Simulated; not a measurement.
**Single-point calculation of Ge (part 2 of 2)**

Continued. System: Ge (Fd-3m, 4 atoms in the cell). Method: DFT, LDA, plane waves, PAW, no spin polarisation; cutoff 420 eV, 5×4×27 k-mesh, fixed occupations. The structure derives from a Materials Project entry. The run did not end well. The settings of this run were made unusual or wrong on purpose.

Geometry of the input (Å; fractional positions):
```
6.8848  0.0000  0.0000
-2.2949  10.2633  0.0000
3.4424  -1.5395  1.2570
Ge 0.5000  0.5000  0.0000
Ge 0.0000  0.0000  0.0000
Ge 0.6250  0.6250  0.5000
Ge 0.1250  0.1250  0.5000
```

## The program's output, continued
```
SCF iter  57: F=—  HF=-16862.879010 eV  |F-HF|=—  |Δ(HF+E_count)|=   2.89e-8  Δρ=6.42e-5  dr2=4.38e-6  ethr=1.71e-9  ⟨swp⟩=1.0  Hψ=8817  notcnv=0  defer=397  recentre
SCF iter  58: F=—  HF=-16862.879010 eV  |F-HF|=—  |Δ(HF+E_count)|=   1.77e-8  Δρ=6.24e-5  dr2=4.18e-6  ethr=1.71e-9  ⟨swp⟩=1.0  Hψ=8817  notcnv=0  defer=397
SCF iter  59: F=—  HF=-16862.879010 eV  |F-HF|=—  |Δ(HF+E_count)|=   1.18e-8  Δρ=3.75e-5  dr2=1.54e-6  ethr=1.71e-9  ⟨swp⟩=1.0  Hψ=8817  notcnv=0  defer=397
SCF iter  60: F=—  HF=-16862.879010 eV  |F-HF|=—  |Δ(HF+E_count)|=   2.34e-7  Δρ=7.41e-5  dr2=5.57e-6  ethr=1.71e-9  ⟨swp⟩=1.0  Hψ=8817  notcnv=0  defer=397  recentre
SCF iter  61: F=—  HF=-16862.879010 eV  |F-HF|=—  |Δ(HF+E_count)|=   5.95e-8  Δρ=7.52e-5  dr2=5.52e-6  ethr=1.71e-9  ⟨swp⟩=1.0  Hψ=8817  notcnv=0  defer=397
SCF iter  62: F=—  HF=-16862.879010 eV  |F-HF|=—  |Δ(HF+E_count)|=   2.85e-7  Δρ=8.36e-5  dr2=6.45e-6  ethr=1.71e-9  ⟨swp⟩=1.0  Hψ=8817  notcnv=0  defer=397
SCF iter  63: F=—  HF=-16862.879011 eV  |F-HF|=—  |Δ(HF+E_count)|=   4.52e-7  Δρ=9.33e-5  dr2=7.54e-6  ethr=1.71e-9  ⟨swp⟩=1.0  Hψ=8817  notcnv=0  defer=397
SCF iter  64: F=—  HF=-16862.879010 eV  |F-HF|=—  |Δ(HF+E_count)|=   7.09e-7  Δρ=7.41e-5  dr2=5.70e-6  ethr=1.71e-9  ⟨swp⟩=1.0  Hψ=8817  notcnv=0  defer=397
SCF iter  65: F=—  HF=-16862.879011 eV  |F-HF|=—  |Δ(HF+E_count)|=   8.75e-7  Δρ=8.59e-5  dr2=7.20e-6  ethr=1.71e-9  ⟨swp⟩=2.0  Hψ=10344  notcnv=0  defer=397
SCF iter  66: F=—  HF=-16862.879011 eV  |F-HF|=—  |Δ(HF+E_count)|=   4.55e-8  Δρ=8.70e-5  dr2=7.56e-6  ethr=1.71e-9  ⟨swp⟩=1.0  Hψ=8817  notcnv=0  defer=397
SCF iter  67: F=—  HF=-16862.879011 eV  |F-HF|=—  |Δ(HF+E_count)|=   2.28e-7  Δρ=8.44e-5  dr2=6.98e-6  ethr=1.71e-9  ⟨swp⟩=1.0  Hψ=8817  notcnv=0  defer=397
SCF iter  68: F=—  HF=-16862.879011 eV  |F-HF|=—  |Δ(HF+E_count)|=   3.10e-7  Δρ=8.89e-5  dr2=7.83e-6  ethr=1.71e-9  ⟨swp⟩=1.0  Hψ=8817  notcnv=0  defer=397
SCF iter  69: F=—  HF=-16862.879012 eV  |F-HF|=—  |Δ(HF+E_count)|=   1.08e-6  Δρ=9.22e-5  dr2=1.04e-5  ethr=1.71e-9  ⟨swp⟩=2.0  Hψ=16407  notcnv=0  defer=397
SCF iter  70: F=—  HF=-16862.879010 eV  |F-HF|=—  |Δ(HF+E_count)|=   1.85e-6  Δρ=6.64e-5  dr2=5.23e-6  ethr=1.71e-9  ⟨swp⟩=2.0  Hψ=10964  notcnv=0  defer=397
SCF iter  71: F=—  HF=-16862.879010 eV  |F-HF|=—  |Δ(HF+E_count)|=   1.27e-7  Δρ=5.90e-5  dr2=3.36e-6  ethr=1.71e-9  ⟨swp⟩=1.0  Hψ=8817  notcnv=0  defer=397
SCF iter  72: F=—  HF=-16862.879010 eV  |F-HF|=—  |Δ(HF+E_count)|=   1.84e-7  Δρ=6.18e-5  dr2=4.58e-6  ethr=1.71e-9  ⟨swp⟩=1.0  Hψ=8817  notcnv=0  defer=397
SCF iter  73: F=—  HF=-16862.879010 eV  |F-HF|=—  |Δ(HF+E_count)|=   4.13e-7  Δρ=7.30e-5  dr2=6.11e-6  ethr=1.71e-9  ⟨swp⟩=1.0  Hψ=8818  notcnv=0  defer=397
SCF iter  74: F=—  HF=-16862.879010 eV  |F-HF|=—  |Δ(HF+E_count)|=   5.66e-7  Δρ=6.23e-5  dr2=4.14e-6  ethr=1.71e-9  ⟨swp⟩=1.0  Hψ=8817  notcnv=0  defer=397
SCF iter  75: F=—  HF=-16862.879010 eV  |F-HF|=—  |Δ(HF+E_count)|=   8.66e-8  Δρ=5.42e-5  dr2=3.58e-6  ethr=1.71e-9  ⟨swp⟩=1.0  Hψ=8817  notcnv=0  defer=397
SCF iter  76: F=—  HF=-16862.879010 eV  |F-HF|=—  |Δ(HF+E_count)|=   6.57e-8  Δρ=5.49e-5  dr2=3.67e-6  ethr=1.71e-9  ⟨swp⟩=1.0  Hψ=8817  notcnv=0  defer=397
SCF iter  77: F=—  HF=-16862.879010 eV  |F-HF|=—  |Δ(HF+E_count)|=   1.35e-7  Δρ=6.89e-5  dr2=5.03e-6  ethr=1.71e-9  ⟨swp⟩=1.0  Hψ=8817  notcnv=0  defer=397
SCF iter  78: F=—  HF=-16862.879010 eV  |F-HF|=—  |Δ(HF+E_count)|=   2.00e-7  Δρ=6.87e-5  dr2=5.14e-6  ethr=1.71e-9  ⟨swp⟩=1.0  Hψ=8817  notcnv=0  defer=397
SCF iter  79: F=—  HF=-16862.879010 eV  |F-HF|=—  |Δ(HF+E_count)|=   8.92e-9  Δρ=6.06e-5  dr2=4.27e-6  ethr=1.71e-9  ⟨swp⟩=1.0  Hψ=8817  notcnv=0  defer=397
SCF iter  80: F=—  HF=-16862.879010 eV  |F-HF|=—  |Δ(HF+E_count)|=   2.01e-9  Δρ=5.18e-5  dr2=3.25e-6  ethr=1.71e-9  ⟨swp⟩=1.0  Hψ=8817  notcnv=0  defer=397
SCF iter  81: F=—  HF=-16862.879010 eV  |F-HF|=—  |Δ(HF+E_count)|=   4.79e-8  Δρ=3.36e-5  dr2=1.26e-6  ethr=1.71e-9  ⟨swp⟩=1.0  Hψ=8817  notcnv=0  defer=397
SCF iter  82: F=—  HF=-16862.879010 eV  |F-HF|=—  |Δ(HF+E_count)|=   1.88e-8  Δρ=4.67e-5  dr2=2.66e-6  ethr=1.71e-9  ⟨swp⟩=1.0  Hψ=8817  notcnv=0  defer=397
SCF iter  83: F=—  HF=-16862.879010 eV  |F-HF|=—  |Δ(HF+E_count)|=   1.21e-8  Δρ=2.83e-5  dr2=8.29e-7  ethr=1.71e-9  ⟨swp⟩=1.0  Hψ=8817  notcnv=0  defer=397
SCF iter  84: F=—  HF=-16862.879010 eV  |F-HF|=—  |Δ(HF+E_count)|=   4.83e-9  Δρ=6.15e-5  dr2=4.18e-6  ethr=1.48e-9  ⟨swp⟩=1.0  Hψ=8817  notcnv=0  defer=397  recentre
SCF iter  85: F=—  HF=-16862.879010 eV  |F-HF|=—  |Δ(HF+E_count)|=   4.50e-9  Δρ=6.11e-5  dr2=3.82e-6  ethr=1.48e-9  ⟨swp⟩=1.0  Hψ=8817  notcnv=0  defer=397
SCF iter  86: F=—  HF=-16862.879010 eV  |F-HF|=—  |Δ(HF+E_count)|=   2.58e-9  Δρ=5.28e-5  dr2=3.41e-6  ethr=1.48e-9  ⟨swp⟩=1.0  Hψ=8817  notcnv=0  defer=397
SCF iter  87: F=—  HF=-16862.879010 eV  |F-HF|=—  |Δ(HF+E_count)|=   7.95e-9  Δρ=4.77e-5  dr2=2.78e-6  ethr=1.48e-9  ⟨swp⟩=1.0  Hψ=8817  notcnv=0  defer=397
SCF iter  88: F=—  HF=-16862.879010 eV  |F-HF|=—  |Δ(HF+E_count)|=   9.80e-9  Δρ=6.36e-5  dr2=4.67e-6  ethr=1.48e-9  ⟨swp⟩=1.0  Hψ=8817  notcnv=0  defer=397
SCF iter  89: F=—  HF=-16862.879010 eV  |F-HF|=—  |Δ(HF+E_count)|=   4.49e-9  Δρ=3.59e-5  dr2=1.52e-6  ethr=1.48e-9  ⟨swp⟩=1.0  Hψ=8817  notcnv=0  defer=397
SCF iter  90: F=—  HF=-16862.879010 eV  |F-HF|=—  |Δ(HF+E_count)|=   5.39e-8  Δρ=4.68e-5  dr2=2.66e-6  ethr=1.48e-9  ⟨swp⟩=1.0  Hψ=8817  notcnv=0  defer=397
SCF iter  91: F=—  HF=-16862.879010 eV  |F-HF|=—  |Δ(HF+E_count)|=   5.14e-8  Δρ=4.82e-5  dr2=2.80e-6  ethr=1.48e-9  ⟨swp⟩=1.0  Hψ=8817  notcnv=0  defer=397
SCF iter  92: F=—  HF=-16862.879010 eV  |F-HF|=—  |Δ(HF+E_count)|=   5.11e-8  Δρ=4.93e-5  dr2=2.88e-6  ethr=1.48e-9  ⟨swp⟩=1.0  Hψ=8817  notcnv=0  defer=397
SCF iter  93: F=—  HF=-16862.879010 eV  |F-HF|=—  |Δ(HF+E_count)|=   2.24e-7  Δρ=7.29e-5  dr2=4.60e-6  ethr=1.48e-9  ⟨swp⟩=1.3  Hψ=8925  notcnv=0  defer=397
SCF iter  94: F=—  HF=-16862.879010 eV  |F-HF|=—  |Δ(HF+E_count)|=   3.40e-8  Δρ=7.06e-5  dr2=5.64e-6  ethr=1.48e-9  ⟨swp⟩=1.0  Hψ=8817  notcnv=0  defer=397
SCF iter  95: F=—  HF=-16862.879010 eV  |F-HF|=—  |Δ(HF+E_count)|=   3.11e-7  Δρ=6.22e-5  dr2=4.45e-6  ethr=1.48e-9  ⟨swp⟩=1.0  Hψ=8817  notcnv=0  defer=397
SCF iter  96: F=—  HF=-16862.879010 eV  |F-HF|=—  |Δ(HF+E_count)|=   7.74e-8  Δρ=3.93e-5  dr2=1.82e-6  ethr=1.48e-9  ⟨swp⟩=1.0  Hψ=8817  notcnv=0  defer=397
SCF iter  97: F=—  HF=-16862.879010 eV  |F-HF|=—  |Δ(HF+E_count)|=   2.12e-8  Δρ=5.88e-5  dr2=4.12e-6  ethr=1.48e-9  ⟨swp⟩=1.0  Hψ=8817  notcnv=0  defer=397  recentre
SCF iter  98: F=—  HF=-16862.879010 eV  |F-HF|=—  |Δ(HF+E_count)|=   1.27e-7  Δρ=4.62e-5  dr2=2.50e-6  ethr=1.48e-9  ⟨swp⟩=6.7  Hψ=29490  notcnv=0
SCF iter  99: F=—  HF=-16862.879010 eV  |F-HF|=—  |Δ(HF+E_count)|=   1.94e-8  Δρ=3.91e-5  dr2=1.63e-6  ethr=1.48e-9  ⟨swp⟩=1.0  Hψ=19115  notcnv=0
SCF iter 100: F=—  HF=-16862.879010 eV  |F-HF|=—  |Δ(HF+E_count)|=   1.44e-8  Δρ=4.07e-5  dr2=1.76e-6  ethr=1.48e-9  ⟨swp⟩=1.0  Hψ=19115  notcnv=0
```

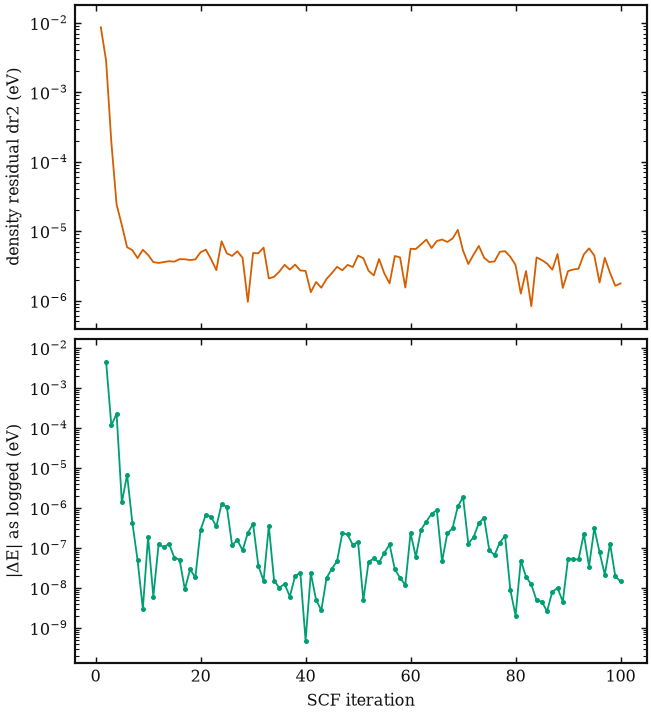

*Convergence of the self-consistent field: density residual dr2 and size of the energy change against the SCF iteration.*

The residual stalls near 3 × 10⁻⁶ and no longer falls.

```
Error: did not converge after 100 iterations: dr2 = 1.76e-6 (threshold 1.00e-7), under the density mixer `msr1`, which `scf.mixing.algorithm: auto` chose by the deck's other keys (type `scf.mixing.algorithm: msr1` to keep it); at k-index 0, counted from 0 in this SCF's own list of k-points, the highest band that the last eigensolve's fill by count filled, 8.518050 eV, and the lowest that it left empty, 8.518084 eV, lay 3.330e-5 eV apart, the closest at any k-point: where those lie closer than the levels still move from one iteration to the next, and no symmetry of the run holds them equal, such a fill need not settle, and opposed starting moments at zero total moment, or else a narrow smearing, may settle it (`scf.occupations.method`, Limitations, in the input reference); raise `scf.max_iter`, which need not help a stalled SCF, or adjust the mixing (`scf.mixing`) or, under a smearing, its width (`scf.occupations.width`, in either direction: another width is another result); this SCF holds its density and magnetisation to the symmetry operations that it keeps, and cannot end on a state that breaks one of them: if the state sought breaks one, re-run with `crystal.symmetry.detect: false`, without `crystal.symmetry.time_reversal: true`, on a non-collinear deck whose state breaks time reversal, with `crystal.symmetry.time_reversal: false` beside it (there exact exchange or a DFT+U term alone can polarise the run; a magnetic state wants starting moments), where the deck allows it (that run may end on another state, and need not converge either) — the other mixer that `auto` picks from is left to try (`scf.mixing.algorithm: broyden`); it can need more iterations, either can converge an SCF that the other leaves open, and the two can end on different states; the input reference at `scf.mixing.algorithm` says more, and from which start to try it
```

## What the run reported

```csv
quantity,value
outcome,not converged
space group (tolerance 0.01 Å),Fd-3m (227)
hardware,"8 threads of Intel Xeon (Granite Rapids), 192 GiB of memory available, shared host"
wall time,18 s (CPU time 2.1 min)
peak memory,0.86 GiB
```

## What went wrong

This input holds a deliberate fault: fixed occupations whatever the gap (`scf.occupations`). Fixed occupations are valid only where a gap stays open. The run did not converge: “did not converge after 100 iterations: dr2 = 1.76e-6 (threshold 1.00e-7), under the density mixer `msr1`, which `scf.mixing.algorithm: auto` chose by the deck's other keys (type `scf.mixing.algorithm: msr1` to keep it) …” Its last values aren't those of a finished run. Warnings of the run: the k-point mesh lowers the symmetry that the run can use.
